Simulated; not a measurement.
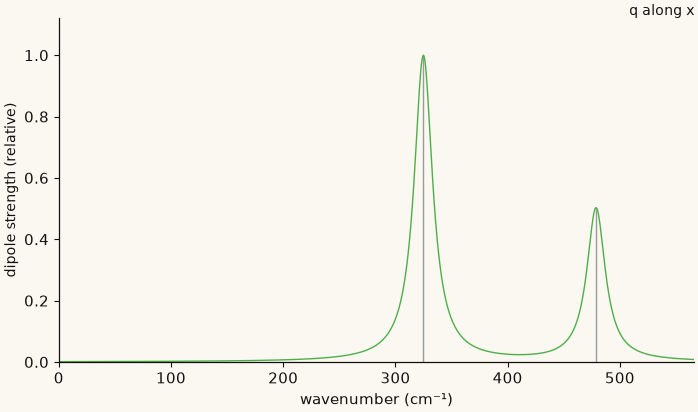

Plotted: polar optical modes, transverse and longitudinal, approaching the zone centre along x for LiCl, space group Fm-3m (No. 225). Lines are broadened by Lorentzians of 20 cm⁻¹ full width; the spectrum is scaled to its strongest line.

The given structure:
```cif
data_structure
_symmetry_space_group_name_H-M 'P 1'
_symmetry_Int_Tables_number 1
_cell_length_a 3.3733
_cell_length_b 3.3733
_cell_length_c 3.3733
_cell_angle_alpha 60.000
_cell_angle_beta 60.000
_cell_angle_gamma 60.000
_cell_volume 27.14
loop_
_atom_site_label
_atom_site_type_symbol
_atom_site_fract_x
_atom_site_fract_y
_atom_site_fract_z
_atom_site_occupancy
Li1 Li 0.00000 0.00000 0.00000 1
Cl1 Cl 0.50000 0.50000 0.50000 1
```

How it was computed, with an electronic-structure code: optical phonons of an insulator on the approach to the zone centre along x, y and z with the field of polar modes, imaginary frequencies are negative; plane waves with PAW datasets. Level: PBE, no spin polarisation.

- wave cutoff: 420 eV
- k mesh: 8×8×8
- occupations: fixed
- pressure: 12 GPa

Which of the stronger lines are transverse and which longitudinal?

Answer. The transverse (TO, twofold) lines lie at 324.9 and the longitudinal (LO) ones at 478.8 cm⁻¹, the same along x, y and z by the cubic symmetry.

Timing: the PBE phonon run behind this took 11 s of wall time on one thread (processor not recorded). Command: `dft run input.yaml --threads 1 --pin off --max-ram 1228MiB --backend cpu --events-out ev --progress --plain --runs-dir out`. The program was a development build.
